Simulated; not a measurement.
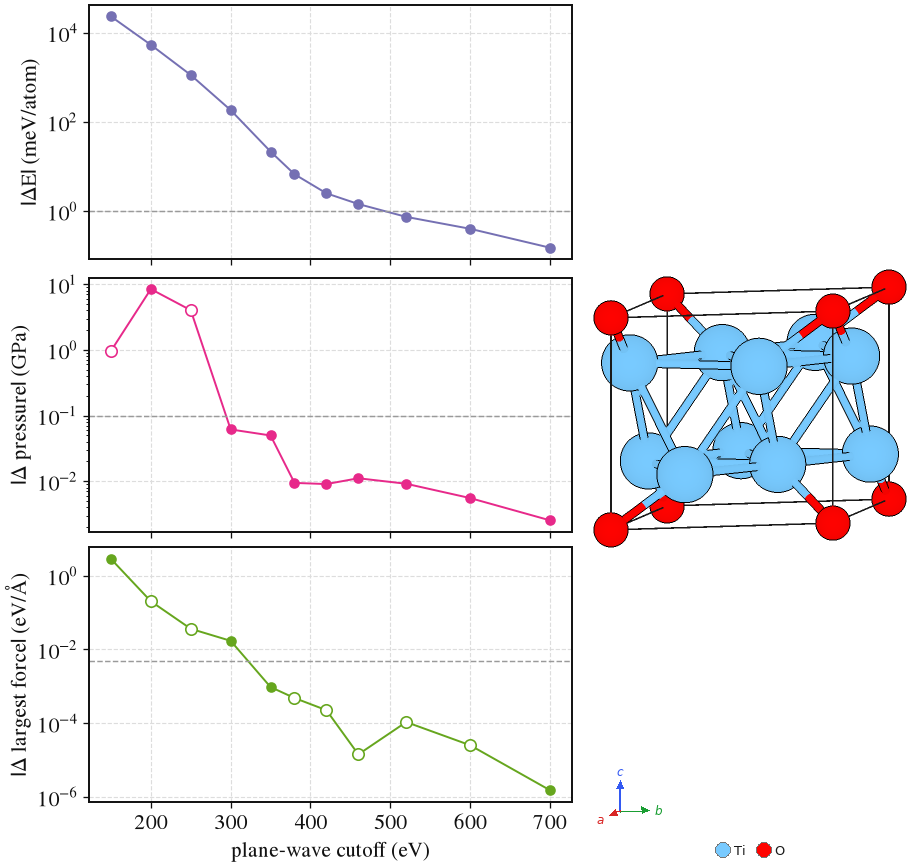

Beside the plot: the structure in its conventional cell.

Convergence test: the plane-wave cutoff (density cutoff scaled with it) is varied and all else is held.
The run: Ti₆O (P-31m, 7 atoms in the cell), by DFT PBE, scalar-relativistic, plane waves, PAW; 12×12×8 k-mesh, Gaussian smearing of 0.1 eV.
ΔE is the free energy less its value at the largest setting, 850 eV.
Dashed lines or grey bands mark the tolerance: 1 meV/atom, 0.1 GPa and 0.005 eV/Å.
On logarithmic panels, open markers lie below the reference value and filled ones above.
The pressure holds the program's Pulay correction for the finite basis; without it, low cutoffs would be much further off.
The atoms sit off their equilibrium sites.
Values: 150 eV, 200 eV, 250 eV, 300 eV, 350 eV, 380 eV, 420 eV, 460 eV, 520 eV, 600 eV, 700 eV and 850 eV.

> From which setting is the free energy converged to 1 meV/atom?

The free energy is within 1 meV/atom of the largest setting's value from 520 eV on. It is off by 23000 meV/atom at 150 eV, 22 meV/atom at 350 eV and 1.4 meV/atom at 460 eV (always above it). The smaller bases give higher energies, which fall towards the limit as the basis grows.

> And the pressure, to 0.1 GPa?

The pressure is within 0.1 GPa of the largest setting's value from 300 eV on. It is off by 0.96 GPa at 150 eV, 8.4 GPa at 200 eV and 4 GPa at 250 eV (on both sides of it).

> And the largest force, to 0.005 eV/Å?

The largest force is within 0.005 eV/Å of the largest setting's value from 350 eV on. It is off by 2.9 eV/Å at 150 eV, 0.036 eV/Å at 250 eV and 0.017 eV/Å at 300 eV (on both sides of it).

Run times: 12 timed runs behind this (PBE single point; inputs of 7 atoms) took 8 to 52 s of wall time each (median 25 s), on 2 threads of Intel Xeon at 2.7 GHz. Launch command: `dft run input.yaml --threads 2 --pin off --max-ram 5120MiB --backend cpu --events-out ev --progress --plain --runs-dir out`. The hosts were shared with other jobs. The program was a development build.
